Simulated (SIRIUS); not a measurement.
# ZnS: 7 runs along one coordinate

System: ZnS (F-43m, 2 atoms in the cell).
Method: Kohn-Sham DFT of a periodic cell, PBEsol, dojo-sr-pbesol-0.4.1-standard, no spin polarisation (SIRIUS 7.10.0).

The 7 runs differ only in the geometry, by an even scaling of the cell at fixed fractional positions. The structure derives from an entry of the Crystallography Open Database.

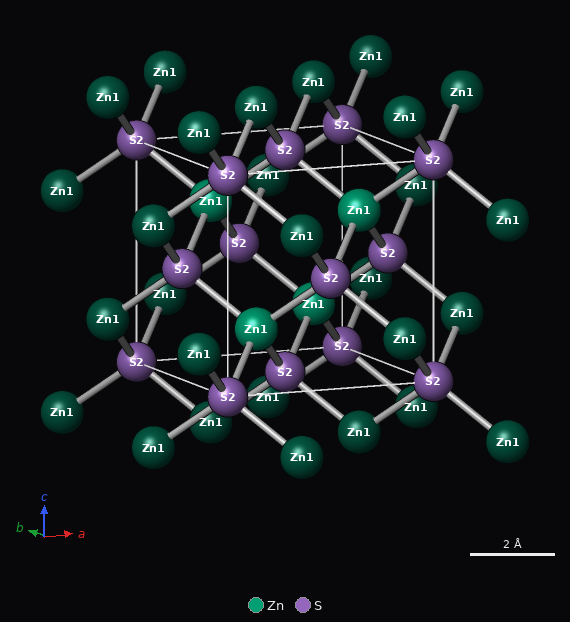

Figure 1. The structure of run 4 (ball-and-stick view of the cell 4 times as large as that of the calculation, set on its symmetry axes, seen slightly off an axis; neighbours outside the cell are drawn fainter; atoms are numbered from 1 in the order of the input). An atom can appear more than once, as a periodic image.

### Input of run 4
```
{
  "control": {
    "processing_unit": "cpu",
    "verbosity": 2,
    "num_bands_to_print": 21,
    "print_forces": true,
    "print_stress": true
  },
  "parameters": {
    "electronic_structure_method": "pseudopotential",
    "xc_functionals": ["XC_GGA_X_PBE_SOL", "XC_GGA_C_PBE_SOL"],
    "gk_cutoff": 9.2,
    "pw_cutoff": 18.4,
    "ngridk": [9, 9, 9],
    "shiftk": [0, 0, 0],
    "smearing": "fermi_dirac",
    "smearing_width": 0.0018374661,
    "num_bands": 21,
    "num_mag_dims": 0,
    "num_dft_iter": 100,
    "energy_tol": 1e-08,
    "density_tol": 1e-06
  },
  "iterative_solver": {
    "type": "davidson",
    "min_tolerance": 1e-09,
    "tolerance_scale": [0.1, 0.25]
  },
  "mixer": {
    "type": "anderson",
    "beta": 0.7,
    "max_history": 8
  },
  "settings": {
    "tol_ne": 1e-10,
    "pseudo_grid_cutoff": 6.5
  },
  "unit_cell": {
    "lattice_vectors": [
      [0.0, 0.707106781187, 0.707106781187],
      [0.707106781187, 0.0, 0.707106781187],
      [0.707106781187, 0.707106781187, 0.0]
    ],
    "lattice_vectors_scale": 7.2210310021,
    "atom_coordinate_units": "lattice",
    "atom_types": ["Zn", "S"],
    "atom_files": {
      "S": "S.json",
      "Zn": "Zn.json"
    },
    "atoms": {
      "Zn": [
        [0.75, 0.75, 0.75]
      ],
      "S": [
        [0.0, 0.0, 0.0]
      ]
    }
  }
}
```

Command:
```bash
upf_to_json S.upf
upf_to_json Zn.upf
OMP_NUM_THREADS=1 sirius.scf --input=sirius.json --output=out.json --task=0
```

Lattice vectors (Å) and fractional positions of run 4:
```
   0.000000    2.702000    2.702000
   2.702000    0.000000    2.702000
   2.702000    2.702000    0.000000
Zn  0.750000  0.750000  0.750000
S   0.000000  0.000000  0.000000
```

Run 2 has the same physical settings and fractional positions; its lattice vectors (Å) are:
```
   0.000000    2.665482    2.665482
   2.665482    0.000000    2.665482
   2.665482    2.665482    0.000000
```

### Results, with one run withheld

```csv
run,volume per atom (Å³),"free energy per atom, from the lowest run given (meV)",pressure (GPa),gap on the mesh (eV)
1,18.543,5.58,2.95,2.24
2,18.938,?,?,?
3,19.332,0.00,−0.55,2.06
4,19.727,3.20,−2.03,1.98
5,20.121,9.85,−3.35,1.89
6,20.516,19.56,−4.52,1.81
7,20.910,32.02,−5.58,1.73
```

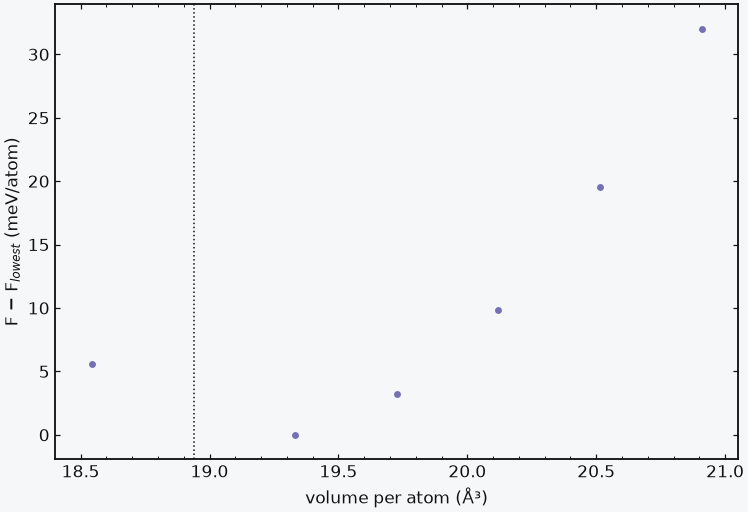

Figure 2. Free energy per atom of the runs given; the dotted line marks run 2.

Estimate the energy of run 2 from the others.

A cubic polynomial in V^(−2/3) (the Birch–Murnaghan form), fitted to the 6 runs given, misses them by at most 0.01 meV per atom. With x = V^(−2/3) − 0.13648 Å⁻², it reads F = 4.6752 − 3260.4 x + 5.3845e+05 x² + 8.6795e+05 x³ (meV per atom). At run 2 it gives 0.64 meV per atom, and the run itself gives 0.64. The slope of the fit gives a pressure −dF/dV of 1.10 GPa there, and the run prints 1.10 GPa. The fit has its minimum at 19.196 Å³ per atom, where V d²F/dV² gives 78.9 GPa: the bulk modulus at this level, since symmetry fixes the shape and the positions. The gap on the mesh goes, without turning, from 2.24 eV in run 1 to 1.73 eV in run 7; run 2 has 2.15 eV. These are gaps of this functional on this mesh, which can miss the band edges; they aren't the measured gap.

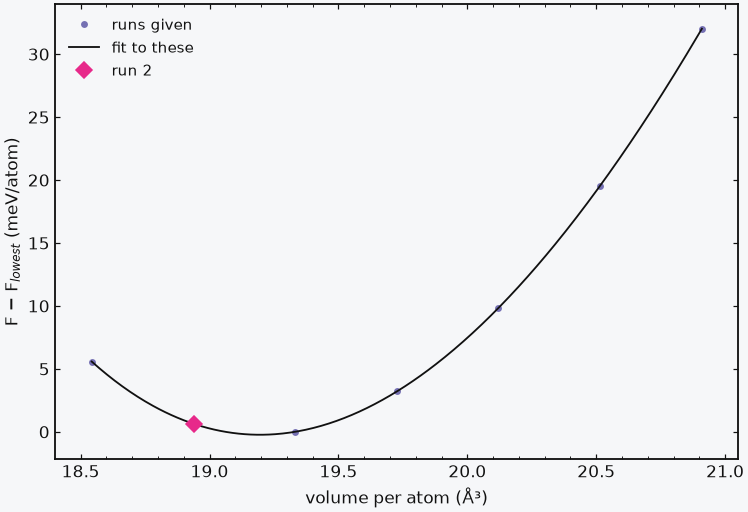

Figure 3. The fit and the withheld run.

### Some lines of the output (run 2)
```
[...]
[find] band gap (eV)                  :       2.15035249
[find] Efermi                         :       0.32894764
[find] Total energy                   :    -219.99368808 (Ha),    -439.98737616 (Ry)
[find] Free energy (E-TS)             :    -219.99368808 (Ha),    -439.98737616 (Ry)
[find] band gap (eV)                  :       2.15038511
[find] Efermi                         :       0.32895583
[find] Total energy                   :    -219.99368809 (Ha),    -439.98737617 (Ry)
[find] Free energy (E-TS)             :    -219.99368809 (Ha),    -439.98737617 (Ry)
[find] band gap (eV)                  :       2.15040760
[find] Efermi                         :       0.32895407
[find] band gap (eV)                  :       2.15039910
[find] Efermi                         :       0.32895300
[find] band gap (eV)                  :       2.15039901
[find] Efermi                         :       0.32895348
```

Cost: 7 timed runs behind this (PBEsol single point; inputs of 2 atoms) took 48 to 53 s of wall time each (median 51 s), on one thread of Arm Neoverse V2. The hosts were shared with other jobs, which can slow a run.
